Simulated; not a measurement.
System: corundum-type In2O3, space group R-3c (No. 167), 10 atoms in the primitive cell.

```cif
data_structure
_symmetry_space_group_name_H-M 'R-3c:H'
_symmetry_Int_Tables_number 167
_cell_length_a 5.4870
_cell_length_b 5.4870
_cell_length_c 14.5100
_cell_angle_alpha 90.000
_cell_angle_beta 90.000
_cell_angle_gamma 120.000
_cell_volume 378.33
loop_
_atom_site_label
_atom_site_type_symbol
_atom_site_symmetry_multiplicity
_atom_site_Wyckoff_symbol
_atom_site_fract_x
_atom_site_fract_y
_atom_site_fract_z
_atom_site_occupancy
In1 In 12 c 0.66667 0.33333 0.19064 1
O1 O 18 e 0.96467 0.63133 0.08333 1
```

LDA, built-in PAW, no spin polarisation, no spin-orbit coupling, 6×6×6 k mesh, 420 eV cutoff.

Predict the main features of the band structure. The path is Γ–L–B1|B–Z–Γ–X|Q–F–P1–Z|L–P.

The bands leave a gap. The gap along this path is 1.18 eV, from the valence-band top between Γ and L to the conduction-band bottom at Γ; the smallest direct gap, at Γ, is only slightly larger at 1.22 eV. At F the top valence band lies only 0.04 eV lower. The top valence band spans 0.2 eV and the lowest conduction band 4.3 eV; the flat valence band points to heavy, poorly mobile holes. The direct gaps are 4.50 eV at Z, 5.45 eV at P and 4.92 eV at L.

The PAW data sets were made with another functional. LDA, GGA and most meta-GGA functionals understate gaps. The cell is at −3 GPa in this functional. The usual form of In2O3 is bixbyite. In reduced coordinates of the cell that was run, L is (0.5, 0, 0), B1 is (0.5, 0.238, −0.238), B is (0.762, 0.5, 0.238), Z is (0.5, 0.5, 0.5), X is (0.369, 0, −0.369), Q is (0.631, 0.369, 0), F is (0.5, 0.5, 0), P1 is (0.631, 0.631, 0.238) and P is (0.762, 0.369, 0.369).

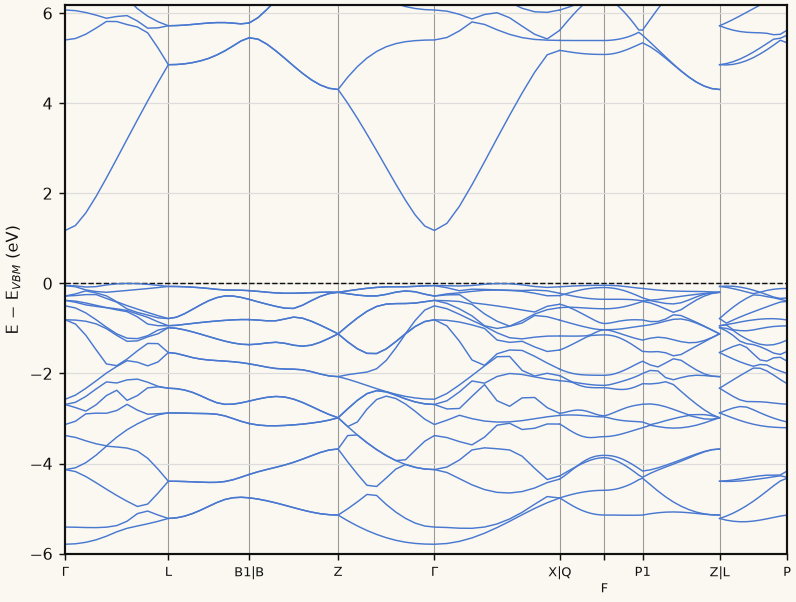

Band structure. Energies are counted from the top of the valence band.

Run time: the LDA band structure behind this (10 atoms in its input) took 31 s (wall time) on 4 threads of Intel Xeon at 2.5 GHz (Skylake/Cascade Lake), with a peak memory of 0.81 GiB. Command: `dft run input.yaml --threads 4 --pin off --max-ram 11264MiB --backend cpu --events-out ev --progress --plain --runs-dir out`. The host was shared with other jobs. The program was a development build.
